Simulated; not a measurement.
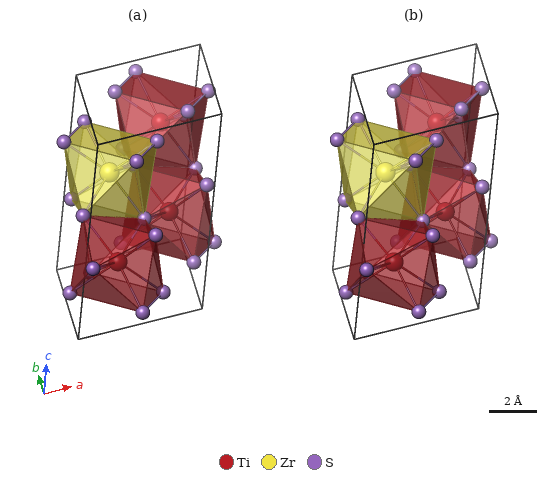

The structure of a crystal of ZrTi$_{3}$S$_{12}$ (set up in Cm) before (left) and after (right) a relaxation, at one scale.

Style: polyhedral. Shown: the cell of the calculation, from a free direction.

Case: 3 of 4 Zr sites taken by Ti, cell and atoms relaxed.

These are results of an electronic-structure code, DFT r2SCAN, scalar-relativistic, plane waves, PAW, not measurements. Set-up: plane-wave cutoff 500 eV; k-point mesh 6 × 6 × 4; occupations gaussian; smearing width 0.01 eV; no spin polarisation; cell and atoms relaxed; force threshold 0.015 eV/Å; at most 60 steps.

### Describe what moved and what it gained.

The run was cut off at its time limit before the relaxation converged, so the last structure is only a point on the way. After 1 geometry step the energy has fallen by 2.2 meV per atom. The largest force component goes from 0.89 to 0.8 eV/Å. The pressure goes from 0.65 to −0.72 GPa. The largest moves relative to the cell, 0.15 Å, are those of S atoms. Largest moves by element: S 0.15 Å, Ti 0.02 Å. Zr stays in place. The volume changes by +0.5 %, with a = b 6.149 → 6.164 Å (+0.2 %), c 9.094 → 9.100 Å (+0.1 %). Near-neighbour distances that change, for instance: S–Zr 2.496 → 2.638 Å, S–Zr 2.522 → 2.659 Å, S–Zr 2.692 → 2.808 Å, S–Ti 2.692 → 2.628 Å. Bond angles that change, for instance: Ti–S–Ti 103.9° → 106.8°, Zr–S–Ti 103.9° → 100.9°, Ti–S–Ti 141.1° → 143.6°. The space group stays Cm (No. 8).

Limits of the set-up: without a dispersion correction the spacing of layers or molecules that only dispersion holds together is unreliable.

Cost: the r2SCAN cell relaxation behind this (16 atoms in its input) was stopped at its time limit after 4.9 min of wall time on 2 threads of Intel Xeon Platinum 8259CL (Skylake/Cascade Lake), with a peak memory of 1.8 GiB. The command was `dft run input.yaml --threads 2 --pin off --max-ram 5120MiB --backend cpu --events-out ev --progress --plain --runs-dir out`. The host was shared, and the program was a development build.
